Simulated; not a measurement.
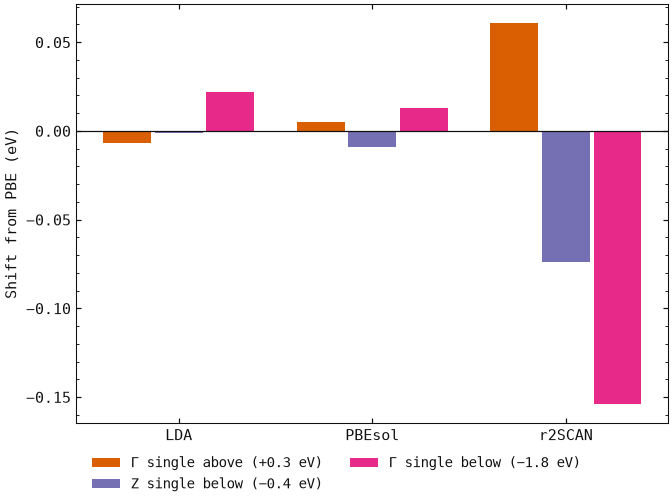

Levels near the Fermi level of TiRh, space group P4/mmm (No. 123), 2 atoms in the cell (a = 2.988 Å, c = 3.350 Å (tetragonal axes)), a metal, by four methods on one cell, as shifts from PBE. Each level is counted from the Fermi level of its run and named by k point, degeneracy (spin aside) and side; the legend gives its PBE energy.

**Which method departs most from PBE, and how?**

r2SCAN: it moves Γ single above by +0.06 eV, Z single below by −0.07 eV and Γ single below by −0.15 eV. At these levels the other methods stay within 0.02 eV of PBE.

| method | Γ single above (eV) | Z single below (eV) | Γ single below (eV) |
| --- | --- | --- | --- |
| LDA | 0.32 | −0.43 | −1.74 |
| PBE | 0.33 | −0.43 | −1.76 |
| PBEsol | 0.33 | −0.44 | −1.75 |
| r2SCAN | 0.39 | −0.51 | −1.91 |

Settings. LDA: all-electron LAPW, 9×9×8 k mesh, Fermi-Dirac smearing of 0.05 eV. PBE: all-electron LAPW, 9×9×8 k mesh, Fermi-Dirac smearing of 0.05 eV. PBEsol: all-electron LAPW, 9×9×8 k mesh, Fermi-Dirac smearing of 0.05 eV. r2SCAN: all-electron LAPW, 9×9×8 k mesh, Fermi-Dirac smearing of 0.05 eV. No run carries moments or holds spin-orbit coupling.

The Fermi levels are those of this mesh and smearing.

Wall-clock times with 2 atoms in the input: r2SCAN single point, 21 s; LDA band structure, 25 s; PBEsol band structure, 25 s; PBE band structure, 29 s. They ran on one thread of Arm Neoverse V2 or Intel Xeon at 2.7 GHz. The times give a sense of scale, and aren't a controlled comparison. The hosts were shared, so the times are rough. The program was a development build.
